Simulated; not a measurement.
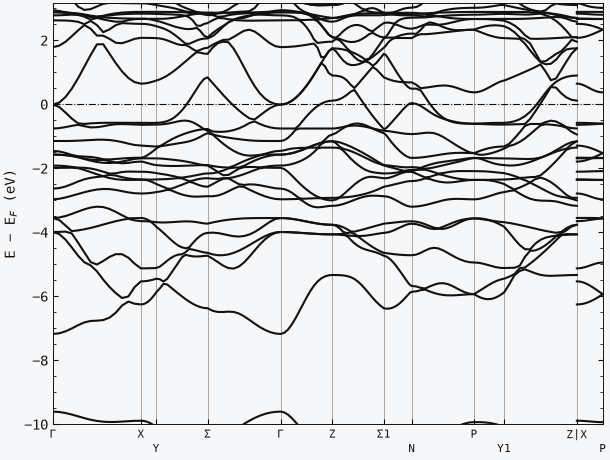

Band structure. Energies are counted from the Fermi level.

Which system does the plot belong to?
A. LaNi2P2, space group I4/mmm, 5 atoms in the primitive cell (a = 4.007 Å, c = 9.632 Å (tetragonal axes)); PBEsol
B. wurtzite ZnO, space group P6_3mc (No. 186), 4 atoms in the cell (a = 3.249 Å, c = 5.206 Å (hexagonal axes)); BHLYP
C. Pt3Sn, space group Pm-3m (No. 221), 4 atoms in the cell (cubic a = 4.000 Å); PBEsol+SOC

A. A metal: bands cross the Fermi level along this path. At X the nearest levels lie 0.58 eV below and 0.65 eV above the Fermi level. A body-centred tetragonal lattice: the path Γ–X–Y–Σ–Γ–Z–Σ1–N–P–Y1–Z|X–P runs through the special points of its Brillouin zone.

Method: PBEsol, built-in PAW, collinear spin, ferromagnetic start that ends with little or no moment, no spin-orbit coupling, 9×9×9 k mesh, 420 eV cutoff, Fermi-Dirac smearing of 0.05 eV.

The PAW data sets were made with another functional. The k mesh is thin for a metal, so its Fermi level is uncertain. The cell is at −6 GPa in this functional. In reduced coordinates of the cell that was run, X is (0, 0, 0.5), Y is (−0.087, 0.087, 0.5), Σ is (−0.293, 0.293, 0.293), Z is (0.5, 0.5, −0.5), Σ1 is (0.293, 0.707, −0.293), N is (0, 0.5, 0), P is (0.25, 0.25, 0.25) and Y1 is (0.5, 0.5, −0.087).

Wall time of the runs: PBEsol band structure (5 atoms), 36 s on 2 threads of AMD EPYC 7R13 (Zen 3); PBEsol band structure with spin-orbit coupling (4 atoms), 63 s on 2 threads of Arm Neoverse V1; BHLYP band structure (4 atoms), 2 min on 2 threads of Arm Neoverse V2. This isn't a like-for-like benchmark. The hosts were shared, and the program was a development build.
